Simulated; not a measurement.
**Se: density, localisation and related maps**

Input file:

```
crystal:
  lattice:
    - [4.35517, 0.0, 0.0]
    - [-2.177585, 3.7716878578, 0.0]
    - [0.0, 0.0, 4.94945]
  atoms:
    - { symbol: Se, position: [0.783, 0.783, 0.5] }
    - { symbol: Se, position: [0.0, 0.217, 0.8333333333] }
    - { symbol: Se, position: [0.217, 0.0, 0.1666666667] }
hamiltonian:
  xc: r2scanh
  pseudopotentials: { kind: paw }
  dispersion: d4
kpoints:
  mp_grid: { grid: [5, 5, 4] }
scf:
  occupations: { method: fermi_dirac, width: 0.1 }
output:
  forces: true
  stress: true
  eigenvalues: true
  write_density: true
  write_potential: true
  elf: true
  volumetric_format: npy
```

Command:

```sh
dft run input.yaml --threads 2 --pin off --max-ram 5632MiB --backend cpu --events-out ev --progress --plain --runs-dir out
```

Below, planes, directions and counts refer to the conventional cell (a = 4.36 Å, b = 4.36 Å, c = 4.95 Å, α = 90.00°, β = 90.00°, γ = 120.00°).

Space group P3₂21; not relaxed (largest force 0.6 eV/Å); computed pressure about 3 GPa in this cell.

All numbers below come from an electronic-structure code, Kohn-Sham DFT of a periodic cell, r2SCANh with D4, built-in PAW.

Core electrons are frozen (PAW), and the valence fields are smoothed inside the atomic spheres.

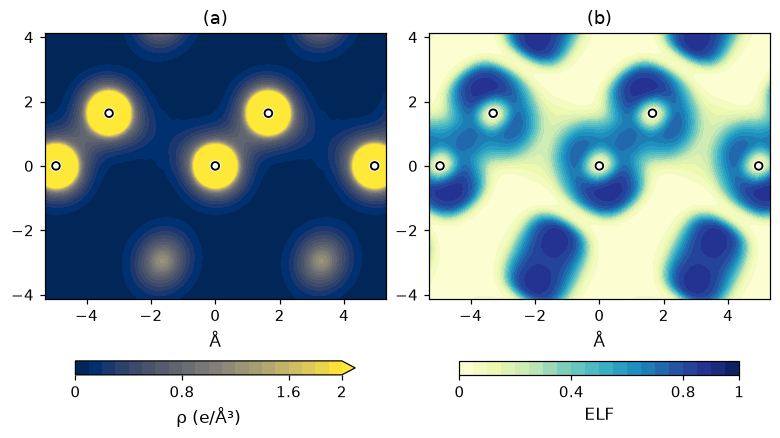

Figure 1. (a) valence electron density; (b) electron localisation function on the (110) plane of the conventional cell. Circles mark the nuclei in the plane (Se).

Question: Read the bonding off the picture.

Answer: The plane passes through Se nuclei.
Atoms just off the plane (Se, 0.8 Å away) can leave unmarked features too.
Se–Se (2.32 Å): the density is about 0.72 e/Å³ at the midpoint; the ELF peaks at about 0.75 between the atoms.
Between the atoms the lowest density in this plane is 0.01 e/Å³.
The ELF also peaks beside Se, away from the bonds: lone-pair regions.

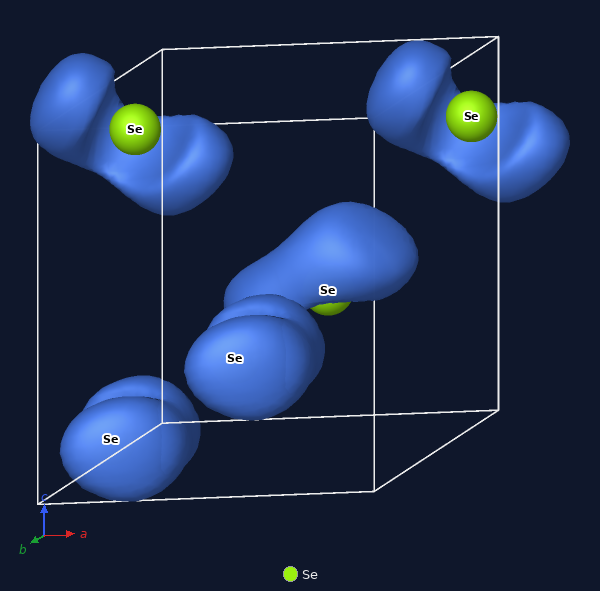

Figure 2. Isosurface of the ELF at 0.8 (blue), seen at an oblique angle. Core shells and regions of very low density are left out.

Question: Describe the localisation domains.

Answer: The surface consists of three regions wrapped around Se (the valence shell of each), counted in one cell of 3 atoms. Regions shared between cells count once.

Question: Does the calculation give a band gap?

Answer: It is gapped, with a Kohn–Sham gap of 2.0 eV at the computed k-points, an upper bound to the gap of this method.

Time and hardware: the r2SCANh+D4 single point behind this (3 atoms in its input) took 38 s on 2 threads of Intel Xeon Platinum 8488C (Sapphire Rapids), with a peak memory of 1.9 GiB. The host was shared, so the time is rough. The program was a development build.
